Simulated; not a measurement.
# HfSi2: element swaps in one structure, part 2 of 3

What happens to the structure of HfSi2 under Hf → Zr? Each swap replaces an element on all its sites; cell and atoms are relaxed again.

DFT r2SCAN, scalar-relativistic, plane waves, PAW. Earlier steps stand in the parts before.

### Step 4. The relaxation (ZrSi2)

input.yaml reads:

```yaml
crystal:
  lattice:
    - [1.8280854019, -7.2938103273, 0.0]
    - [1.8280854019, 7.2938103273, 0.0]
    - [0.0, 0.0, 3.642271584]
  atoms:
    - { symbol: Zr, position: [0.8942606324, 0.1057393676, 0.75] }
    - { symbol: Zr, position: [0.1057393676, 0.8942606324, 0.25] }
    - { symbol: Si, position: [0.5531259598, 0.4468740402, 0.75] }
    - { symbol: Si, position: [0.4468740402, 0.5531259598, 0.25] }
    - { symbol: Si, position: [0.2502609969, 0.7497390031, 0.75] }
    - { symbol: Si, position: [0.7497390031, 0.2502609969, 0.25] }
basis:
  ecutwfc: 500
kpoints:
  mp_grid: { grid: [10, 10, 10] }
hamiltonian:
  xc: r2scan
scf:
  occupations: { method: gaussian, width: 0.1 }
output:
  forces: true
  stress: true
  eigenvalues: true
relax:
  adjacent_minimum: "off"
  f_tol: 0.01
  max_steps: 60
  cell: { stress_tol: 0.1 }
```

Run with:

```bash
$ dft run input.yaml --threads 1 --pin off --max-ram 2560MiB --backend cpu --events-out ev --progress --plain --runs-dir out
```

Output:

```text
Warning: RAYON_NUM_THREADS=1 ignored (pool sized by the plan → 1); use --threads N
basis.fft_grid_basis auto: the FFT boxes are laid along the combinations [[1, 1, 0], [0, 1, 0], [0, 0, 1]] of the cell's own vectors, 3.656, 7.519 and 3.642 Å long. The dense box has 27×60×27 points. Along the cell's own vectors, as sized, it would have 60×60×27, 2.22 times as many. Of the 8 symmetry operations that the crystal satisfies within crystal.symmetry.tolerance (time reversal apart; of a slab, those that keep its plane) the dense box along the cell's own vectors carries 8, and the one as laid loses 4 of those. basis.fft_grid_basis: typed keeps the cell's own vectors: state it where this run's energies or levels are differenced outside the engine with another run's, or held beside a run that keeps those vectors.
Engine: dft, aarch64-unknown-linux-gnu
Pseudopotentials: kind: paw
Pseudopotential: Zr, paw, valence charge 12, recommended cutoff 500 eV (meta_gga), Zr.paw
Pseudopotential: Si, paw, valence charge 4, recommended cutoff 500 eV (meta_gga), Si.paw
Functional definition: r2SCAN
  parameter k0 = 0.174
  parameter k1 = 0.065
  parameter a1 = 4.9479
  exchange = r2scan_x(k0 = k0, k1 = k1, a1 = a1)
  correlation = r2scan_c
Crystal: 6 atoms, lattice volume = 97.130 Å³
Basis set: ecut = 500 eV, 2481 PW (Γ), FFT grids on a1+a2, a2, a3, exchange–correlation on 108×240×108 points (64 copies of the dense FFT grid, shifted against one another)
Bands: 26, of which v1, the nominal top of the filled ones, is band 20 counted from 1 (19 counted from 0)
Symmetry: 8 space group operations
Space group: Cmcm (ITA 63), of the structure as read, at distance tolerance 4.6e-5 Å
k-points: 186 of 1000
Non-local potential: Zr, projectors of the file, l = 0: 3, l = 1: 2, l = 2: 2, l = 3: 2
Non-local potential: Si, projectors of the file, l = 0: 2, l = 1: 2, l = 2: 2
PAW form: soft (Blöchl's): semilocal exchange-correlation on the pseudo side does not see the compensation charge
PAW frozen core: Zr, regenerated for the run's functional (the file was generated under x = pbe(κ = 0.804, μ = 0.2195149727645171), c = pbe(β = 0.06672455060314922))
PAW frozen core: Si, regenerated for the run's functional (the file was generated under x = pbe(κ = 0.804, μ = 0.2195149727645171), c = pbe(β = 0.06672455060314922))
PAW one-centre angular grid: Zr, 590 points (default); XC on 160 Gauss nodes
PAW one-centre angular grid: Si, 302 points (default); XC on 160 Gauss nodes
Initial density: superposition of atomic densities (neutral atoms: chi_scale 0, normalization atom), corrected by the library's trained network
Initial wavefunctions: pseudopotential atomic-orbital guess
Functional: x = r2scan, c = r2scan; τ floored in thin density (d = 2e-4 eV/Å³)
SCF iter   1: F=—  HF=-10950.091060 eV  |F-HF|=—  |Δ(HF+E_count)|=         —  Δρ=5.55e-3  dr2=1.82e-2  dr2_τ=5.01e-2  ethr=1.77e-3  ⟨swp⟩=6.1  Hψ=24608  notcnv=0
preconditioner: auto → Kerker (q_TF=auto, 2.353 Å⁻¹)  [metal: Δε(μ)=0.008 eV  Ē_g=7.234 eV  σ=0.100 eV  W_gap=0.05  n_scr=18 (ndim 8)  ℏωp=18.5 eV  f_vac=0.000  D(μ)=1.18/eV (n_scr^D=2)]
SCF iter   2: F=—  HF=-10950.236386 eV  |F-HF|=—  |Δ(HF+E_count)|=   1.45e-1  Δρ=3.84e-3  dr2=8.94e-3  dr2_τ=1.81e-4  ethr=4.54e-5  ⟨swp⟩=2.0  Hψ=10915  notcnv=0  defer=245
SCF iter   3: F=—  HF=-10950.238501 eV  |F-HF|=—  |Δ(HF+E_count)|=   2.12e-3  Δρ=6.15e-4  dr2=7.17e-4  dr2_τ=3.17e-4  ethr=2.23e-5  ⟨swp⟩=2.0  Hψ=7941  notcnv=0  defer=245
SCF iter   4: F=—  HF=-10950.238638 eV  |F-HF|=—  |Δ(HF+E_count)|=   1.37e-4  Δρ=2.74e-4  dr2=1.34e-4  dr2_τ=3.24e-6  ethr=1.79e-6  ⟨swp⟩=2.5  Hψ=6394  notcnv=0  defer=245
SCF iter   5: F=—  HF=-10950.238641 eV  |F-HF|=—  |Δ(HF+E_count)|=   2.70e-6  Δρ=5.69e-5  dr2=3.37e-6  dr2_τ=9.66e-8  ethr=3.36e-7  ⟨swp⟩=2.1  Hψ=6536  notcnv=0  defer=245
SCF iter   6: F=—  HF=-10950.238642 eV  |F-HF|=—  |Δ(HF+E_count)|=   1.54e-6  Δρ=1.54e-5  dr2=3.91e-7  dr2_τ=1.16e-8  ethr=8.42e-9  ⟨swp⟩=2.0  Hψ=6828  notcnv=0  defer=245
SCF iter   7: F=-10950.238643 eV  HF=-10950.238643 eV  |F-HF|=2.80e-9  |Δ(HF+E_count)|=   1.02e-7  Δρ=3.67e-6  dr2=1.50e-8  dr2_τ=4.18e-10  ethr=2.50e-10  ⟨swp⟩=8.9  Hψ=22372  notcnv=0
SCF 1 converged in 7 iterations: F = -10950.238643 eV  dr2 = 1.50e-8
relax step   1: F+E_penalty+E_count = -10950.23864256 eV  Δ(F+E_penalty+E_count) = +0.000e0 eV  max|allowed force component| = 1.623e-1 eV/Å  Δτ_max = 0.0000 Å  P = +4.549 GPa  Ω = 97.130 Å³  (7 SCF iters, dr2 threshold 1.00e-7 eV, accepted)
Crystal: 6 atoms, lattice volume = 103.620 Å³
Basis set: ecut = 500 eV, 2649 PW (Γ), FFT grids on a1+a2, a2, a3, exchange–correlation on 108×240×108 points (64 copies of the dense FFT grid, shifted against one another)
Initial density: handed on by an earlier stage of this run
Initial wavefunctions: those handed on with the density
iter 1 solved again at ethr=2.49e-4 eV; its pass at ethr=3.10e-3 eV (dr2=9.97e-2 eV) is discarded
SCF iter   1: F=—  HF=-10950.085527 eV  |F-HF|=—  |Δ(HF+E_count)|=         —  Δρ=6.04e-3  dr2=1.00e-1  dr2_τ=1.22e-1  ethr=2.49e-4  ⟨swp⟩=1.0  Hψ=27947  notcnv=0
preconditioner: auto → Kerker (q_TF=auto, 2.328 Å⁻¹)  [metal: Δε(μ)=0.012 eV  Ē_g=6.979 eV  σ=0.100 eV  W_gap=0.07  n_scr=18 (ndim 8)  ℏωp=17.9 eV  f_vac=0.000  D(μ)=1.34/eV (n_scr^D=2)]
SCF iter   2: F=—  HF=-10950.238207 eV  |F-HF|=—  |Δ(HF+E_count)|=   1.53e-1  Δρ=2.12e-3  dr2=8.90e-3  dr2_τ=9.84e-4  ethr=2.49e-4  ⟨swp⟩=2.1  Hψ=8556  notcnv=0
SCF iter   3: F=—  HF=-10950.238137 eV  |F-HF|=—  |Δ(HF+E_count)|=   6.96e-5  Δρ=1.01e-3  dr2=1.93e-3  dr2_τ=1.98e-5  ethr=2.23e-5  ⟨swp⟩=2.3  Hψ=7052  notcnv=0
SCF iter   4: F=—  HF=-10950.238105 eV  |F-HF|=—  |Δ(HF+E_count)|=   3.19e-5  Δρ=2.14e-4  dr2=6.09e-5  dr2_τ=4.97e-6  ethr=4.82e-6  ⟨swp⟩=2.0  Hψ=6585  notcnv=0
SCF iter   5: F=—  HF=-10950.238113 eV  |F-HF|=—  |Δ(HF+E_count)|=   8.31e-6  Δρ=5.97e-5  dr2=5.00e-6  dr2_τ=2.16e-7  ethr=1.52e-7  ⟨swp⟩=2.0  Hψ=7098  notcnv=0
SCF iter   6: F=-10950.238115 eV  HF=-10950.238115 eV  |F-HF|=7.72e-9  |Δ(HF+E_count)|=   1.99e-6  Δρ=1.36e-5  dr2=2.68e-7  dr2_τ=2.04e-8  ethr=1.50e-9  ⟨swp⟩=7.2  Hψ=22808  notcnv=0
SCF 2 converged in 6 iterations: F = -10950.238115 eV  dr2 = 2.68e-7
relax step   2: F+E_penalty+E_count = -10950.23811535 eV  Δ(F+E_penalty+E_count) = +5.272e-4 eV  max|allowed force component| = 3.341e-1 eV/Å  Δτ_max = 0.0384 Å  P = -3.577 GPa  Ω = 103.620 Å³  energy of the carried Pulay correction = -1.825e-3 eV  (6 SCF iters, dr2 threshold 6.00e-7 eV, accepted)
Crystal: 6 atoms, lattice volume = 100.669 Å³
Basis set: ecut = 500 eV, 2581 PW (Γ), FFT grids on a1+a2, a2, a3, exchange–correlation on 108×240×108 points (64 copies of the dense FFT grid, shifted against one another)
iter 1 solved again at ethr=4.03e-5 eV; its pass at ethr=3.10e-3 eV (dr2=1.61e-2 eV) is discarded
SCF iter   1: F=—  HF=-10950.246409 eV  |F-HF|=—  |Δ(HF+E_count)|=         —  Δρ=2.78e-3  dr2=1.66e-2  dr2_τ=3.42e-2  ethr=4.03e-5  ⟨swp⟩=1.0  Hψ=27311  notcnv=0
preconditioner: auto → Kerker (q_TF=auto, 2.339 Å⁻¹)  [metal: Δε(μ)=0.007 eV  Ē_g=7.047 eV  σ=0.100 eV  W_gap=0.04  n_scr=18 (ndim 8)  ℏωp=18.1 eV  f_vac=0.000  D(μ)=1.30/eV (n_scr^D=2)]
SCF iter   2: F=—  HF=-10950.287257 eV  |F-HF|=—  |Δ(HF+E_count)|=   4.08e-2  Δρ=1.12e-3  dr2=2.27e-3  dr2_τ=2.01e-4  ethr=4.03e-5  ⟨swp⟩=2.0  Hψ=8571  notcnv=0
SCF iter   3: F=—  HF=-10950.287076 eV  |F-HF|=—  |Δ(HF+E_count)|=   1.81e-4  Δρ=4.90e-4  dr2=4.13e-4  dr2_τ=7.01e-6  ethr=5.69e-6  ⟨swp⟩=2.3  Hψ=6335  notcnv=0
SCF iter   4: F=—  HF=-10950.287068 eV  |F-HF|=—  |Δ(HF+E_count)|=   7.05e-6  Δρ=8.89e-5  dr2=8.81e-6  dr2_τ=2.98e-7  ethr=1.03e-6  ⟨swp⟩=2.1  Hψ=6514  notcnv=0
SCF iter   5: F=—  HF=-10950.287073 eV  |F-HF|=—  |Δ(HF+E_count)|=   4.87e-6  Δρ=2.03e-5  dr2=6.45e-7  dr2_τ=2.27e-8  ethr=2.20e-8  ⟨swp⟩=2.0  Hψ=7078  notcnv=0
SCF iter   6: F=-10950.287074 eV  HF=-10950.287074 eV  |F-HF|=1.35e-8  |Δ(HF+E_count)|=   3.26e-7  Δρ=3.90e-6  dr2=3.69e-8  dr2_τ=5.83e-10  ethr=1.50e-9  ⟨swp⟩=5.8  Hψ=20510  notcnv=0
SCF 3 converged in 6 iterations: F = -10950.287074 eV  dr2 = 3.69e-8
relax step   3: F+E_penalty+E_count = -10950.28707365 eV  Δ(F+E_penalty+E_count) = -4.896e-2 eV  max|allowed force component| = 3.109e-2 eV/Å  Δτ_max = 0.0177 Å  P = -0.243 GPa  Ω = 100.669 Å³  energy of the carried Pulay correction = -1.010e-3 eV  (6 SCF iters, dr2 threshold 6.00e-7 eV, accepted)
Crystal: 6 atoms, lattice volume = 100.456 Å³
Basis set: ecut = 500 eV, 2557 PW (Γ), FFT grids on a1+a2, a2, a3, exchange–correlation on 108×240×108 points (64 copies of the dense FFT grid, shifted against one another)
iter 1 solved again at ethr=3.18e-7 eV; its pass at ethr=3.10e-3 eV (dr2=1.27e-4 eV) is discarded
SCF iter   1: F=—  HF=-10950.286901 eV  |F-HF|=—  |Δ(HF+E_count)|=         —  Δρ=3.08e-4  dr2=1.36e-4  dr2_τ=3.02e-4  ethr=3.18e-7  ⟨swp⟩=2.7  Hψ=26153  notcnv=0
preconditioner: auto → Kerker (q_TF=auto, 2.340 Å⁻¹)  [metal: Δε(μ)=0.019 eV  Ē_g=7.075 eV  σ=0.100 eV  W_gap=0.11  n_scr=18 (ndim 8)  ℏωp=18.1 eV  f_vac=0.000  D(μ)=1.28/eV (n_scr^D=2)]
SCF iter   2: F=—  HF=-10950.287270 eV  |F-HF|=—  |Δ(HF+E_count)|=   3.69e-4  Δρ=1.76e-4  dr2=4.57e-5  dr2_τ=7.79e-7  ethr=3.18e-7  ⟨swp⟩=2.0  Hψ=8554  notcnv=0
SCF iter   3: F=—  HF=-10950.287262 eV  |F-HF|=—  |Δ(HF+E_count)|=   7.81e-6  Δρ=4.94e-5  dr2=3.91e-6  dr2_τ=5.08e-7  ethr=1.14e-7  ⟨swp⟩=2.4  Hψ=6669  notcnv=0
SCF iter   4: F=—  HF=-10950.287262 eV  |F-HF|=—  |Δ(HF+E_count)|=   6.97e-8  Δρ=1.94e-5  dr2=5.20e-7  dr2_τ=1.84e-8  ethr=9.78e-9  ⟨swp⟩=2.4  Hψ=6744  notcnv=0
SCF iter   5: F=-10950.287262 eV  HF=-10950.287262 eV  |F-HF|=3.09e-9  |Δ(HF+E_count)|=   9.74e-8  Δρ=5.85e-6  dr2=4.12e-8  dr2_τ=1.88e-9  ethr=9.44e-10  ⟨swp⟩=4.9  Hψ=17885  notcnv=0
SCF 4 converged in 5 iterations: F = -10950.287262 eV  dr2 = 4.12e-8
relax step   4: F+E_penalty+E_count = -10950.28726231 eV  Δ(F+E_penalty+E_count) = -1.887e-4 eV  max|allowed force component| = 6.701e-3 eV/Å  Δτ_max = 0.0028 Å  P = +0.063 GPa  Ω = 100.456 Å³  energy of the carried Pulay correction = -9.502e-4 eV  (5 SCF iters, dr2 threshold 3.78e-7 eV, accepted)
Crystal: 6 atoms, lattice volume = 100.504 Å³
iter 1 solved again at ethr=1.43e-7 eV; its pass at ethr=3.10e-3 eV (dr2=5.74e-5 eV) is discarded
SCF iter   1: F=—  HF=-10950.287355 eV  |F-HF|=—  |Δ(HF+E_count)|=         —  Δρ=1.72e-4  dr2=6.05e-5  dr2_τ=9.70e-5  ethr=1.43e-7  ⟨swp⟩=2.4  Hψ=25541  notcnv=0
preconditioner: auto → Kerker (q_TF=auto, 2.340 Å⁻¹)  [metal: Δε(μ)=0.017 eV  Ē_g=7.073 eV  σ=0.100 eV  W_gap=0.10  n_scr=18 (ndim 8)  ℏωp=18.1 eV  f_vac=0.000  D(μ)=1.27/eV (n_scr^D=2)]
SCF iter   2: F=—  HF=-10950.287442 eV  |F-HF|=—  |Δ(HF+E_count)|=   8.71e-5  Δρ=1.01e-4  dr2=2.04e-5  dr2_τ=2.00e-7  ethr=1.43e-7  ⟨swp⟩=2.0  Hψ=8107  notcnv=0
SCF iter   3: F=—  HF=-10950.287438 eV  |F-HF|=—  |Δ(HF+E_count)|=   4.02e-6  Δρ=1.97e-5  dr2=8.38e-7  dr2_τ=9.57e-8  ethr=5.10e-8  ⟨swp⟩=2.3  Hψ=6422  notcnv=0
SCF iter   4: F=-10950.287438 eV  HF=-10950.287438 eV  |F-HF|=7.80e-9  |Δ(HF+E_count)|=   4.16e-8  Δρ=9.29e-6  dr2=9.39e-8  dr2_τ=3.90e-9  ethr=4.65e-10  ⟨swp⟩=5.5  Hψ=21249  notcnv=0
SCF 5 converged in 4 iterations: F = -10950.287438 eV  dr2 = 9.39e-8
relax step   5: F+E_penalty+E_count = -10950.28743828 eV  Δ(F+E_penalty+E_count) = -1.760e-4 eV  max|allowed force component| = 2.209e-3 eV/Å  Δτ_max = 0.0016 Å  P = -0.000 GPa  Ω = 100.504 Å³  energy of the carried Pulay correction = -9.637e-4 eV  (4 SCF iters, dr2 threshold 1.86e-7 eV, accepted)
Initial wavefunctions: pseudopotential atomic-orbital guess (no wavefunctions were taken with the density)
iter 1 solved again at ethr=1.61e-7 eV; its pass at ethr=3.10e-3 eV (dr2=6.46e-5 eV) is discarded
SCF iter   1: F=—  HF=-10950.288423 eV  |F-HF|=—  |Δ(HF+E_count)|=         —  Δρ=7.91e-5  dr2=6.89e-7  dr2_τ=6.13e-6  ethr=1.61e-7  ⟨swp⟩=3.1  Hψ=38868  notcnv=0
SCF iter   2: F=—  HF=-10950.288428 eV  |F-HF|=—  |Δ(HF+E_count)|=   4.98e-6  Δρ=4.22e-5  dr2=2.27e-7  dr2_τ=3.10e-7  ethr=1.72e-9  ⟨swp⟩=2.0  Hψ=8417  notcnv=0
SCF iter   3: F=—  HF=-10950.288430 eV  |F-HF|=—  |Δ(HF+E_count)|=   1.62e-6  Δρ=2.04e-6  dr2=4.86e-9  dr2_τ=1.85e-9  ethr=5.69e-10  ⟨swp⟩=2.0  Hψ=8287  notcnv=0
SCF iter   4: F=—  HF=-10950.288430 eV  |F-HF|=—  |Δ(HF+E_count)|=   4.62e-9  Δρ=9.61e-7  dr2=1.15e-9  dr2_τ=7.13e-11  ethr=1.21e-11  ⟨swp⟩=2.4  Hψ=8594  notcnv=0
SCF iter   5: F=-10950.288430 eV  HF=-10950.288430 eV  |F-HF|=1.82e-12  |Δ(HF+E_count)|=  6.78e-10  Δρ=1.93e-7  dr2=7.23e-11  dr2_τ=4.87e-12  ethr=1.00e-12  ⟨swp⟩=3.6  Hψ=21138  notcnv=0
SCF 6 converged in 5 iterations: F = -10950.288430 eV  dr2 = 7.23e-11
relax step   6: F+E_penalty+E_count = -10950.28842962 eV  Δ(F+E_penalty+E_count) = -9.913e-4 eV  max|allowed force component| = 2.202e-3 eV/Å  Δτ_max = 0.0000 Å  P = +0.001 GPa  Ω = 100.504 Å³  stress off target by 1.37e-2 GPa  SCF on the basis re-selected at this cell (its energy is not comparable with the rows above)  (5 SCF iters)
basis re-selected at this cell: Δ(F+E_penalty+E_count) = -9.913e-4 eV, ΔP = +0.002 GPa vs the last step (what re-selecting the basis moved, of the pressure what is left beyond the Pulay correction that the steps carried, after the strain that the cell walked since its last selection, with what the two solves' SCF thresholds leave and, on support functions, any second-order correction that the steps lacked; it is no measure of the basis error at this ecutwfc). This SCF's stress stands 1.37e-2 GPa from its target on what of the cell is left free (relax.cell.stress_tol is 1.00e-1 GPa) and its largest allowed force component is 2.20e-3 eV/Å (relax.f_tol is 1.00e-2 eV/Å): within both
SCF converged after 5 iterations
Free energy (F): -10950.288430 eV
Harris-Foulkes:  -10950.288430 eV  (|F-HF|=1.82e-12)
Internal energy: -10950.282078 eV  (E = F + TS)
E sigma→0 (E₀):  -10950.285254 eV
Entropy (-TS):   -0.006352 eV (-1.059 meV/atom)
Fermi energy:    12.720701 eV
--- Per-component energies (eV) ---
  E_band       = -149.996064
  E_kinetic    = 835.122428
  E_local      = -1520.136034  (includes V_loc(G=0)·N_el)
  E_nonlocal   = 256.778420
  E_hartree    = 522.805770
  E_xc         = -522.699342
  E_vxc        = -629.209772  (∫ρ·V_xc dr)
  E_paw        = -8019.433144  (= ΣΔE_a)
  E_vpaw       = -171.225480  (= ΣTr[D̂ρ^β])
  E_aug_tail   = 0.000037  (compensation charges beyond the density's cutoff)
  E_vtau       = 33.062601  (kinetic-family band-sum trace: ∫τ·v_τ [+ j·A + Jᵃ·Aᵃ] dr)
  E_ewald      = -2502.084998
  E_core_change = -0.635215  (= ΣΔE_core)
  E_smearing   = -0.006352  (= −TS)
  E_closure    = 0.000000  (closes the sum)
  Σ components = -10950.288430   (vs F -10950.288430, Δ=0.00e0)
--- Forces (eV/Å), atoms counted from 1 ---
  atom   1  Zr    -0.00000000     0.00018697    -0.00000000
  atom   2  Zr     0.00000000    -0.00018697     0.00000000
  atom   3  Si    -0.00000000    -0.00220217     0.00000000
  atom   4  Si     0.00000000     0.00220217    -0.00000000
  atom   5  Si     0.00000000    -0.00057927    -0.00000000
  atom   6  Si    -0.00000000     0.00057927     0.00000000
  max |Σ_I F_I| component: 8.67e-19 eV/Å
--- Stress (GPa, compression-positive) ---
       -0.006142      -0.000000       0.000000
       -0.000000       0.013662       0.000000
        0.000000       0.000000      -0.003610
  P = ⅓ Tr σ = 0.0013 GPa (0.013 kbar)
--- Band table (eV; the first three rows and the last of 186) ---
  k-point 0: bands = ["-37.8320", "-37.8199", "-15.3849", "-15.2249", "-15.2195", "-15.2027", "-15.1709", "-15.1348", "-0.1714", "1.5537", "4.4440", "8.9967", "9.4037", "9.5592", "9.7401", "10.0536", "10.0629", "10.1607", "10.2629", "12.6921", "13.9350", "14.1690", "14.2218", "14.4469", "14.9833", "15.0971"]
  k-point 1: bands = ["-37.8307", "-37.8192", "-15.3795", "-15.2261", "-15.2224", "-15.2013", "-15.1840", "-15.1539", "-0.0444", "1.6443", "4.5735", "8.1598", "8.5720", "9.6465", "9.8159", "10.0631", "10.2812", "10.2914", "10.7808", "13.1765", "13.2977", "13.6665", "13.9537", "14.6806", "15.3187", "15.4939"]
  k-point 2: bands = ["-37.8271", "-37.8173", "-15.3656", "-15.2578", "-15.2158", "-15.2045", "-15.2022", "-15.1978", "0.3305", "1.9158", "4.9154", "6.8486", "7.2866", "9.8002", "10.0199", "10.0779", "10.2884", "10.4444", "11.5892", "12.4723", "12.9384", "13.4783", "13.9975", "14.7429", "15.5197", "15.6582"]
  k-point 185: bands = ["-37.8150", "-37.8150", "-15.3787", "-15.3787", "-15.2470", "-15.2470", "-15.1937", "-15.1937", "3.0243", "3.0243", "3.3564", "3.3564", "8.6810", "8.6810", "9.5449", "9.5449", "10.3983", "10.3983", "11.7524", "11.7524", "12.7662", "12.7662", "15.1535", "15.1535", "15.7724", "15.7724"]
--- Relaxed structure (5 steps of the walk, 5 accepted, 1 SCFs on fresh bases) ---
  F+E_penalty+E_count = -10950.28842962 eV   max|allowed force component| = 2.202e-3 eV/Å   (the final SCF, on the basis selected at the relaxed cell)
  cell:  # Å, volume = 100.5037 Å³
    - [1.8442478591927463, -7.431603407010268, 0.0]
    - [1.8442478591927463, 7.431603407010268, 0.0]
    - [0.0, 0.0, 3.6664892002349134]
  atoms:
    - { symbol: Zr, position: [0.8940971968836432, 0.1059028031163568, 0.7500000000000001] }
    - { symbol: Zr, position: [0.1059028031163568, 0.8940971968836432, 0.25000000000000006] }
    - { symbol: Si, position: [0.5515997959124886, 0.4484002040875113, 0.7500000000000001] }
    - { symbol: Si, position: [0.4484002040875113, 0.5515997959124886, 0.25000000000000006] }
    - { symbol: Si, position: [0.25031908816840476, 0.7496809118315951, 0.7500000000000001] }
    - { symbol: Si, position: [0.7496809118315951, 0.25031908816840476, 0.25000000000000006] }
```

Run time: 5.3 min. Hardware: 1 thread of Arm Neoverse V2, shared host; peak memory 0.86 GiB.

Relaxation path:

| step | E - E(step 1) (eV/cell) | largest force component (eV/Å) | pressure (GPa) | volume (Å³) |
| --- | --- | --- | --- | --- |
| 1 | 0.0000 | 0.1623 | 4.55 | 97.13 |
| 2 | 0.0005 | 0.3341 | -3.58 | 103.62 |
| 3 | -0.0484 | 0.0311 | -0.24 | 100.67 |
| 4 | -0.0486 | 0.0067 | 0.06 | 100.46 |
| 5 | -0.0488 | 0.0022 | 0.00 | 100.50 |
| 6 | -0.0498 | 0.0022 | 0.00 | 100.50 |

Step 1 is the start. Step 6 repeats the geometry before it on a plane-wave basis chosen anew for that cell, so its energy need not be comparable with the rows above.

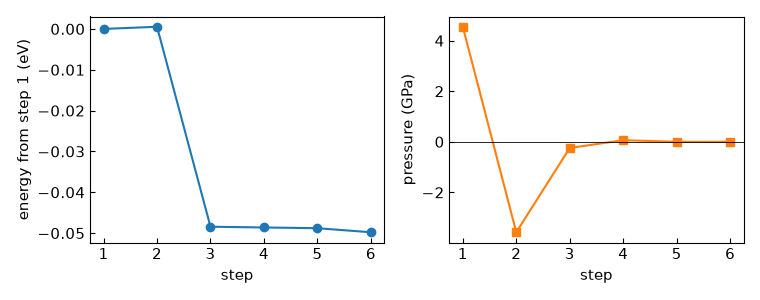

Energy and pressure along the relaxation.

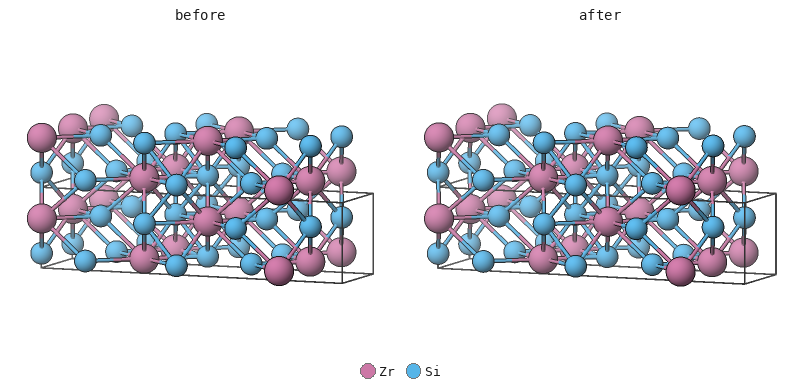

The structure before (left) and after (right) the relaxation, drawn at the same scale.

Lengths and angles in the start's conventional setting:

|  | before | after | change |
| --- | --- | --- | --- |
| a (Å) | 3.656 | 3.688 | +0.9 % |
| b (Å) | 14.588 | 14.863 | +1.9 % |
| c (Å) | 3.642 | 3.666 | +0.7 % |
| volume (Å³/atom) | 16.19 | 16.75 | +3.5 % |
| shortest distance (Å) | 2.391 | 2.390 | 0.0 % |
| space group (0.01 Å) | Cmcm | Cmcm | same |

Forces and stress were held to the start's 8 operations: a distortion of lower symmetry was not tested.

(Part 2 of 3 ends here.)
